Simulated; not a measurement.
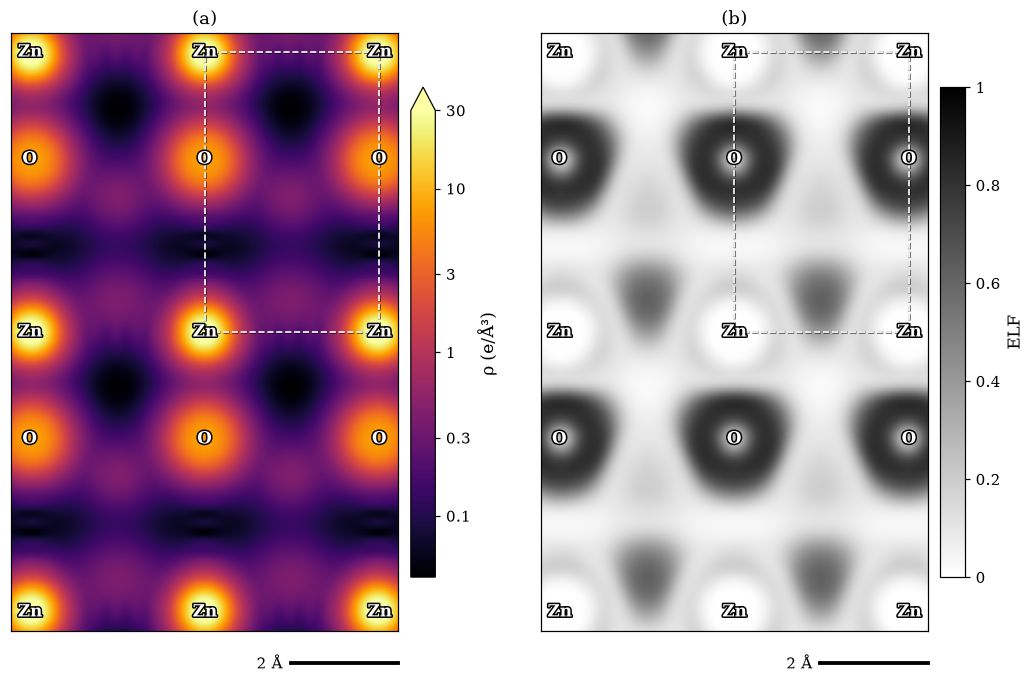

*ZnO. (a) valence charge density (pseudo); (b) ELF on the (100) plane of the conventional cell.*

Space group Cm; changed on purpose from its base cell (atom 1 (Zn) moved -0.067 A towards its neighbour atom 2 (Zn) at 3.208 A); not relaxed (largest force 0.7 eV/Å).

All numbers below come from an electronic-structure code, DFT r2SCAN, scalar-relativistic, plane waves, PAW.

In a PAW calculation such maps are meaningful between the atoms, not at the nuclei.

Q: What do the fields say about this system?

A: Atoms in the plane: Zn and O.
Atoms just off the plane (Zn, 0.9 Å away and O, 0.9 Å away) can leave unmarked features too.
Zn–O (1.99 Å): the density is about 0.57 e/Å³ at the midpoint; the ELF peaks at about 0.85 in the valence shell of O, 0.6 Å from its nucleus, and is about 0.25 at the midpoint: no shared electron pair shows on this line.
Between the atoms the lowest density in this plane is 0.04 e/Å³.

Q: Does the calculation make it a metal, or give it a gap?

A: It is gapped, with a Kohn–Sham gap of 1.2 eV on the k-point mesh, an upper bound to the gap of this method.

Run time: the r2SCAN single point behind this (4 atoms in its input) took 15 s of wall time on 2 threads of Intel Xeon 6975P-C (Granite Rapids), with a peak memory of 0.69 GiB. The command was `dft run input.yaml --threads 2 --pin off --max-ram 5120MiB --backend cpu --events-out ev --progress --plain --runs-dir out`. The host was shared, and the program was a development build.
